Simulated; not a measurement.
## ZrO2: geometry relaxation

- system: ZrO2 (9 atoms in the cell)
- method: DFT r2SCAN, scalar-relativistic, plane waves, PAW, no spin polarisation

The structure derives from a Materials Project entry. It belongs to a series of runs on one base structure; here: 0 of 3 Zr sites taken by Ti, cell and atoms relaxed.

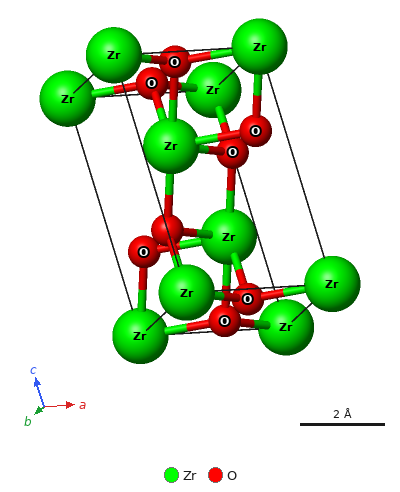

**Figure 1.** The starting structure (ball-and-stick view of the cell of the calculation, seen at an oblique angle).

Key numbers:

```json
{"quantity": "outcome", "value": "converged"}
{"quantity": "space group (tolerance 0.01 Å)", "value": "Fm-3m (225)"}
{"quantity": "electrons treated", "value": "72"}
{"quantity": "free energy", "value": "−16014.1782 eV"}
{"quantity": "Fermi energy", "value": "13.789 eV"}
{"quantity": "gap on the k-point mesh", "value": "3.89 eV"}
{"quantity": "pressure", "value": "0.03 GPa"}
{"quantity": "final volume", "value": "98.86 Å³"}
{"quantity": "largest force (length of the vector) at the end", "value": "under 0.001 eV/Å"}
{"quantity": "final cell", "value": "a = 3.599 Å, b = 5.089 Å, c = 6.233 Å, α = 114.09°, β = 106.78°, γ = 90.00°"}
{"quantity": "hardware", "value": "2 threads of Intel Xeon @ 2.90GHz (Ice Lake), 192 GiB of memory available, shared host"}
{"quantity": "wall time", "value": "46 s (CPU time 89 s)"}
{"quantity": "peak memory", "value": "0.89 GiB"}
```

The input:
```yaml
crystal:
  lattice:
    - [0.0, 2.5445789556, -2.5445789556]
    - [-5.0891579112, 0.0, 0.0]
    - [2.5445789556, 2.5445789556, 5.0891579112]
  atoms:
    - { symbol: Zr, position: [0.3333333333, 0.3333333333, 0.6666666667] }
    - { symbol: Zr, position: [0.0, 0.0, 0.0] }
    - { symbol: Zr, position: [0.6666666667, 0.6666666667, 0.3333333333] }
    - { symbol: O, position: [0.1666666667, 0.9166666667, 0.3333333333] }
    - { symbol: O, position: [0.8333333333, 0.5833333333, 0.6666666667] }
    - { symbol: O, position: [0.5, 0.25, 0.0] }
    - { symbol: O, position: [0.5, 0.75, 0.0] }
    - { symbol: O, position: [0.1666666667, 0.4166666667, 0.3333333333] }
    - { symbol: O, position: [0.8333333333, 0.0833333333, 0.6666666667] }
basis:
  ecutwfc: 500
kpoints:
  mp_grid: { grid: [8, 8, 8] }
hamiltonian:
  xc: r2scan
scf:
  occupations: { method: gaussian, width: 0.02 }
output:
  forces: true
  stress: true
  eigenvalues: true
relax:
  adjacent_minimum: "off"
  f_tol: 0.015
  max_steps: 60
  cell: { stress_tol: 0.15 }
```

Command:
```bash
dft run input.yaml --threads 2 --pin off --max-ram 5120MiB --backend cpu --events-out ev --progress --plain --runs-dir out
```

The program's output:
```
Engine: dft, x86_64-unknown-linux-gnu
Pseudopotentials: kind: paw
Pseudopotential: Zr, paw, valence charge 12, recommended cutoff 500 eV (meta_gga), Zr.paw
Pseudopotential: O, paw, valence charge 6, recommended cutoff 500 eV (meta_gga), O.paw
Functional definition: r2SCAN
  parameter k0 = 0.174
  parameter k1 = 0.065
  parameter a1 = 4.9479
  exchange = r2scan_x(k0 = k0, k1 = k1, a1 = a1)
  correlation = r2scan_c
Crystal: 9 atoms, lattice volume = 98.855 Å³
Basis set: ecut = 500 eV, 2501 PW (Γ), exchange–correlation on 108×160×192 points (64 copies of the dense FFT grid, shifted against one another)
Bands: 45, of which v1, the nominal top of the filled ones, is band 36 counted from 1 (35 counted from 0)
Symmetry: 24 space group operations
Space group: Fm-3m (ITA 225), of the structure as read, at distance tolerance 4.6e-5 Å
k-points: 95 of 512
Non-local potential: Zr, projectors of the file, l = 0: 3, l = 1: 2, l = 2: 2, l = 3: 2
Non-local potential: O, projectors of the file, l = 0: 2, l = 1: 2, l = 2: 1
PAW form: soft (Blöchl's): semilocal exchange-correlation on the pseudo side does not see the compensation charge
PAW frozen core: Zr, regenerated for the run's functional (the file was generated under x = pbe(κ = 0.804, μ = 0.2195149727645171), c = pbe(β = 0.06672455060314922))
PAW frozen core: O, regenerated for the run's functional (the file was generated under x = pbe(κ = 0.804, μ = 0.2195149727645171), c = pbe(β = 0.06672455060314922))
PAW one-centre angular grid: Zr, 590 points (default); XC on 160 Gauss nodes
PAW one-centre angular grid: O, 302 points (default); XC on 160 Gauss nodes
Initial density: superposition of atomic densities (neutral atoms: chi_scale 0, normalization atom), corrected by the library's trained network
Initial wavefunctions: pseudopotential atomic-orbital guess
Functional: x = r2scan, c = r2scan; τ floored in thin density (d = 2e-4 eV/Å³)
SCF iter   1: F=—  HF=-16013.981004 eV  |F-HF|=—  |Δ(HF+E_count)|=         —  Δρ=1.63e-2  dr2=3.22e-1  dr2_τ=5.81e-1  ethr=1.77e-3  ⟨swp⟩=6.4  Hψ=16045  notcnv=0
preconditioner: auto → Resta (q_TF=auto, 2.588 Å⁻¹)  ε∞=3.9  [insulator: Δε(μ)=4.236 eV  Ē_g=17.752 eV  σ=0.020 eV  W_gap=1.00  n_scr=34 (ndim 8)  ℏωp=30.3 eV  f_vac=0.024  D(μ)=0.00/eV (n_scr^D=0)  ε∞_Penn≈3.9]
SCF iter   2: F=—  HF=-16014.179494 eV  |F-HF|=—  |Δ(HF+E_count)|=   1.98e-1  Δρ=6.65e-3  dr2=2.24e-2  dr2_τ=1.08e-2  ethr=4.47e-4  ⟨swp⟩=2.6  Hψ=7883  notcnv=0  defer=284
SCF iter   3: F=—  HF=-16014.178173 eV  |F-HF|=—  |Δ(HF+E_count)|=   1.32e-3  Δρ=2.80e-3  dr2=3.83e-3  dr2_τ=5.58e-4  ethr=3.10e-5  ⟨swp⟩=2.7  Hψ=8010  notcnv=0  defer=284
SCF iter   4: F=—  HF=-16014.178138 eV  |F-HF|=—  |Δ(HF+E_count)|=   3.47e-5  Δρ=3.92e-4  dr2=6.25e-5  dr2_τ=1.59e-5  ethr=5.31e-6  ⟨swp⟩=2.0  Hψ=7679  notcnv=0  defer=284
SCF iter   5: F=—  HF=-16014.178173 eV  |F-HF|=—  |Δ(HF+E_count)|=   3.46e-5  Δρ=6.95e-5  dr2=3.50e-6  dr2_τ=4.25e-7  ethr=8.68e-8  ⟨swp⟩=2.0  Hψ=7164  notcnv=0  defer=284
SCF iter   6: F=—  HF=-16014.178173 eV  |F-HF|=—  |Δ(HF+E_count)|=   2.83e-7  Δρ=1.88e-5  dr2=3.60e-7  dr2_τ=2.42e-8  ethr=4.86e-9  ⟨swp⟩=2.0  Hψ=6271  notcnv=0  defer=284
SCF iter   7: F=-16014.178173 eV  HF=-16014.178173 eV  |F-HF|=2.64e-10  |Δ(HF+E_count)|=   6.30e-8  Δρ=1.80e-6  dr2=4.01e-9  dr2_τ=3.08e-10  ethr=1.39e-10  ⟨swp⟩=10.2  Hψ=16313  notcnv=0
SCF 1 converged in 7 iterations: F = -16014.178173 eV  dr2 = 4.01e-9
  greatest PAW one-centre occupation: 0.990 electrons in one spin orbital (limit 2), on the Zr atom at site 2 (counted from 0), in its partial waves of l = 1
relax step   1: F+E_penalty+E_count = -16014.17817297 eV  Δ(F+E_penalty+E_count) = +0.000e0 eV  max|allowed force component| = 7.182e-7 eV/Å  Δτ_max = 0.0000 Å  P = +0.026 GPa  Ω = 98.855 Å³  (7 SCF iters, dr2 threshold 1.00e-7 eV, accepted)
Initial density: handed on by an earlier stage of this run
Initial wavefunctions: pseudopotential atomic-orbital guess (no wavefunctions were taken with the density)
iter 1 solved again at ethr=1.24e-8 eV; its pass at ethr=3.10e-3 eV (dr2=8.91e-6 eV) is discarded
SCF iter   1: F=—  HF=-16014.178174 eV  |F-HF|=—  |Δ(HF+E_count)|=         —  Δρ=1.68e-6  dr2=3.75e-9  dr2_τ=3.07e-10  ethr=1.24e-8  ⟨swp⟩=4.1  Hψ=29758  notcnv=0
preconditioner: auto → Resta (q_TF=auto, 2.588 Å⁻¹)  ε∞=4.0  [insulator: Δε(μ)=3.887 eV  Ē_g=17.546 eV  σ=0.020 eV  W_gap=1.00  n_scr=34 (ndim 8)  ℏωp=30.3 eV  f_vac=0.024  D(μ)=0.00/eV (n_scr^D=0)  ε∞_Penn≈4.0]
SCF iter   2: F=—  HF=-16014.178173 eV  |F-HF|=—  |Δ(HF+E_count)|=   8.91e-7  Δρ=1.03e-6  dr2=1.53e-9  dr2_τ=3.93e-11  ethr=5.21e-12  ⟨swp⟩=3.0  Hψ=8754  notcnv=0
SCF iter   3: F=-16014.178173 eV  HF=-16014.178173 eV  |F-HF|=3.27e-11  |Δ(HF+E_count)|=  1.71e-10  Δρ=3.82e-7  dr2=1.57e-10  dr2_τ=5.54e-11  ethr=1.13e-12  ⟨swp⟩=5.7  Hψ=14479  notcnv=0
SCF 2 converged in 3 iterations: F = -16014.178173 eV  dr2 = 1.57e-10
relax step   2: F+E_penalty+E_count = -16014.17817297 eV  Δ(F+E_penalty+E_count) = -5.566e-10 eV  max|allowed force component| = 7.589e-7 eV/Å  Δτ_max = 0.0000 Å  P = +0.026 GPa  Ω = 98.855 Å³  stress off target by 2.60e-2 GPa  SCF on the basis re-selected at this cell (its energy is not comparable with the rows above)  (3 SCF iters)
```

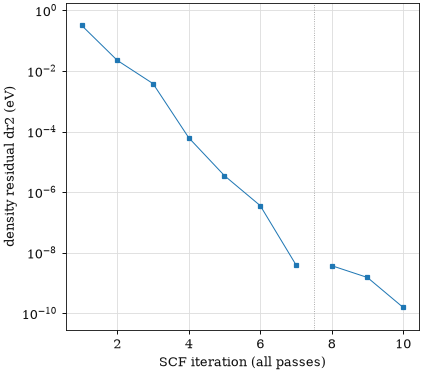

**Figure 2.** Convergence of the self-consistent field: density residual dr2 against the SCF iteration. The dotted lines part the SCF passes of the relaxation: geometry steps, rejected trials and re-solves on a re-selected basis. The passes take 7 and 3 iterations.

```
basis re-selected at this cell: Δ(F+E_penalty+E_count) = -5.566e-10 eV, ΔP = -0.000 GPa vs the last step (what re-selecting the basis moved, of the pressure what is left beyond the Pulay correction that the steps carried, after the strain that the cell walked since its last selection, with what the two solves' SCF thresholds leave and, on support functions, any second-order correction that the steps lacked; it is no measure of the basis error at this ecutwfc). This SCF's stress stands 2.60e-2 GPa from its target on what of the cell is left free (relax.cell.stress_tol is 1.50e-1 GPa) and its largest allowed force component is 7.59e-7 eV/Å (relax.f_tol is 1.50e-2 eV/Å): within both
SCF converged after 3 iterations
Free energy (F): -16014.178173 eV
Harris-Foulkes:  -16014.178173 eV  (|F-HF|=3.27e-11)
Internal energy: -16014.178173 eV  (E = F + TS)
E sigma→0 (E₀):  -16014.178173 eV
Fermi energy:    13.789490 eV
--- Per-component energies (eV) ---
  E_band       = -240.975466
  E_kinetic    = 2068.295962
  E_local      = -3418.004808  (includes V_loc(G=0)·N_el)
  E_nonlocal   = 507.831558
  E_hartree    = 1130.496160
  E_xc         = -917.227795
  E_vxc        = -1279.359311  (∫ρ·V_xc dr)
  E_paw        = -9868.480030  (= ΣΔE_a)
  E_vpaw       = -458.127987  (= ΣTr[D̂ρ^β])
  E_aug_tail   = 0.005782  (compensation charges beyond the density's cutoff)
  E_vtau       = 77.390554  (kinetic-family band-sum trace: ∫τ·v_τ [+ j·A + Jᵃ·Aᵃ] dr)
  E_ewald      = -5516.409132
  E_core_change = -0.685870  (= ΣΔE_core)
  E_smearing   = -0.000000  (= −TS)
  E_closure    = -0.000000  (closes the sum)
  Σ components = -16014.178173   (vs F -16014.178173, Δ=0.00e0)
--- Forces (eV/Å), atoms counted from 1 ---
  atom   1  Zr     0.00000000     0.00000000     0.00000000
  atom   2  Zr     0.00000000     0.00000000     0.00000000
  atom   3  Zr    -0.00000000     0.00000000     0.00000000
  atom   4  O     -0.00000076    -0.00000000     0.00000000
  atom   5  O     -0.00000076    -0.00000000     0.00000000
  atom   6  O     -0.00000076    -0.00000000     0.00000000
  atom   7  O      0.00000076     0.00000000    -0.00000000
  atom   8  O      0.00000076     0.00000000    -0.00000000
  atom   9  O      0.00000076     0.00000000    -0.00000000
  max |Σ_I F_I| component: 9.25e-18 eV/Å
--- Stress (GPa, compression-positive) ---
        0.026008       0.000000       0.000000
        0.000000       0.025933       0.000066
        0.000000       0.000066       0.025933
  P = ⅓ Tr σ = 0.0260 GPa (0.260 kbar)
--- Band table (eV; the first three rows and the last of 95) ---
  k-point 0: bands = ["-37.7348", "-37.6735", "-37.6735", "-15.3521", "-15.3521", "-15.2844", "-15.2844", "-14.9437", "-14.9437", "-14.8239", "-14.8239", "-14.8239", "-7.3519", "-5.7993", "-5.7993", "-5.4733", "-5.4733", "-4.8219", "6.5279", "6.5279", "6.5279", "6.8030", "6.8030", "8.1117", "8.1117", "8.8200", "8.8200", "9.1594", "9.1594", "10.7402", "10.7402", "11.1956", "11.1956", "11.2969", "11.2969", "11.2969", "15.7329", "15.7329", "16.2792", "16.2792", "17.0999", "17.0999", "18.8270", "18.8270", "19.0079"]
  k-point 1: bands = ["-37.7326", "-37.6784", "-37.6708", "-15.4588", "-15.3419", "-15.2363", "-15.1953", "-14.9661", "-14.9195", "-14.8598", "-14.8302", "-14.8258", "-7.2818", "-5.8402", "-5.8377", "-5.5310", "-5.3841", "-4.8709", "6.4810", "6.5683", "6.5783", "6.6615", "6.9992", "8.1782", "8.2899", "8.6643", "8.7171", "8.9845", "9.6165", "10.4548", "10.6225", "11.1212", "11.1319", "11.1612", "11.3085", "11.5054", "15.7957", "15.8493", "16.1763", "16.3522", "17.0831", "17.1024", "18.5621", "19.0270", "19.0914"]
  k-point 2: bands = ["-37.7263", "-37.6857", "-37.6697", "-15.5447", "-15.3505", "-15.1234", "-15.1001", "-14.9843", "-14.9558", "-14.8955", "-14.8502", "-14.8315", "-7.0867", "-5.9741", "-5.9215", "-5.5338", "-5.2914", "-5.0018", "6.1648", "6.6777", "6.7281", "7.0424", "7.0565", "8.1702", "8.3686", "8.6598", "8.6719", "9.2234", "9.8167", "9.9909", "10.4715", "10.7117", "10.8157", "11.2378", "11.3370", "11.7163", "15.9427", "16.1319", "16.1351", "16.3133", "17.0321", "17.1018", "18.3525", "19.1177", "19.3139"]
  k-point 94: bands = ["-37.6816", "-37.6816", "-37.6694", "-15.5042", "-15.5042", "-15.3242", "-15.3242", "-15.0081", "-15.0081", "-15.0039", "-14.9130", "-14.9130", "-6.1987", "-6.1987", "-5.5931", "-5.5931", "-5.2444", "-5.2444", "7.0524", "7.1359", "7.3443", "7.3443", "7.8156", "7.8156", "8.6496", "8.6496", "9.4247", "9.4247", "9.8742", "9.8742", "10.0252", "10.0252", "10.4682", "10.6029", "10.6029", "11.6334", "16.3798", "16.3798", "16.5680", "16.5680", "16.7608", "16.9495", "18.4801", "18.4801", "18.6819"]
--- Relaxed structure (1 steps of the walk, 1 accepted, 1 SCFs on fresh bases) ---
  F+E_penalty+E_count = -16014.17817297 eV   max|allowed force component| = 7.589e-7 eV/Å   (the final SCF, on the basis selected at the relaxed cell)
  cell:  # Å, volume = 98.8551 Å³
    - [0.0, 2.5445789556, -2.5445789556]
    - [-5.0891579112, 0.0, 0.0]
    - [2.5445789556, 2.5445789556, 5.0891579112]
  atoms:
    - { symbol: Zr, position: [0.3333333333333333, 0.3333333333333333, 0.6666666666666666] }
    - { symbol: Zr, position: [0.0, 0.0, 0.0] }
    - { symbol: Zr, position: [0.6666666666666666, 0.6666666666666667, 0.33333333333333326] }
    - { symbol: O, position: [0.16666666666666666, 0.9166666666666667, 0.3333333333333333] }
    - { symbol: O, position: [0.8333333333333333, 0.5833333333333333, 0.6666666666666665] }
    - { symbol: O, position: [0.5, 0.25, 0.0] }
    - { symbol: O, position: [0.5, 0.75, 0.0] }
    - { symbol: O, position: [0.16666666666666666, 0.41666666666666663, 0.3333333333333333] }
    - { symbol: O, position: [0.8333333333333333, 0.08333333333333331, 0.6666666666666665] }
```

Trajectory as extended XYZ (Å, eV, eV/Å), 2 frames, from step=1 to step=2:
```
9
Lattice="0.0000 2.5446 -2.5446 -5.0892 0.0000 0.0000 2.5446 2.5446 5.0892" Properties=species:S:1:pos:R:3:forces:R:3 step=1 energy=-16014.17817 pressure_GPa=0.03
Zr    0.0000    2.5446    2.5446    0.0000   0.0000   0.0000
Zr    0.0000    0.0000    0.0000    0.0000   0.0000   0.0000
Zr   -2.5446    2.5446    0.0000    0.0000   0.0000   0.0000
O    -3.8169    1.2723    1.2723    0.0000   0.0000   0.0000
O    -1.2723    3.8169    1.2723    0.0000   0.0000   0.0000
O    -1.2723    1.2723   -1.2723    0.0000   0.0000   0.0000
O    -3.8169    1.2723   -1.2723    0.0000   0.0000   0.0000
O    -1.2723    1.2723    1.2723    0.0000   0.0000   0.0000
O     1.2723    3.8169    1.2723    0.0000   0.0000   0.0000
9
Lattice="0.0000 2.5446 -2.5446 -5.0892 0.0000 0.0000 2.5446 2.5446 5.0892" Properties=species:S:1:pos:R:3:forces:R:3 step=2 energy=-16014.17817 pressure_GPa=0.03
Zr    0.0000    2.5446    2.5446    0.0000   0.0000   0.0000
Zr    0.0000    0.0000    0.0000    0.0000   0.0000   0.0000
Zr   -2.5446    2.5446    0.0000    0.0000   0.0000   0.0000
O    -3.8169    1.2723    1.2723    0.0000   0.0000   0.0000
O    -1.2723    3.8169    1.2723    0.0000   0.0000   0.0000
O    -1.2723    1.2723   -1.2723    0.0000   0.0000   0.0000
O    -3.8169    1.2723   -1.2723    0.0000   0.0000   0.0000
O    -1.2723    1.2723    1.2723    0.0000   0.0000   0.0000
O     1.2723    3.8169    1.2723    0.0000   0.0000   0.0000
```

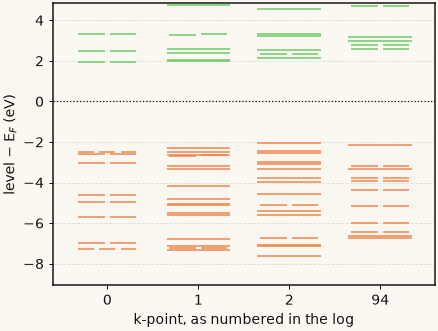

**Figure 3.** Kohn–Sham levels near the Fermi level (dotted) at the few k-points that the log prints; levels within 0.02 eV of each other stand side by side. Among these points the highest filled and lowest empty levels are 4.02 eV apart; the gap on the full mesh, 3.89 eV, has an edge at a point that isn't printed.
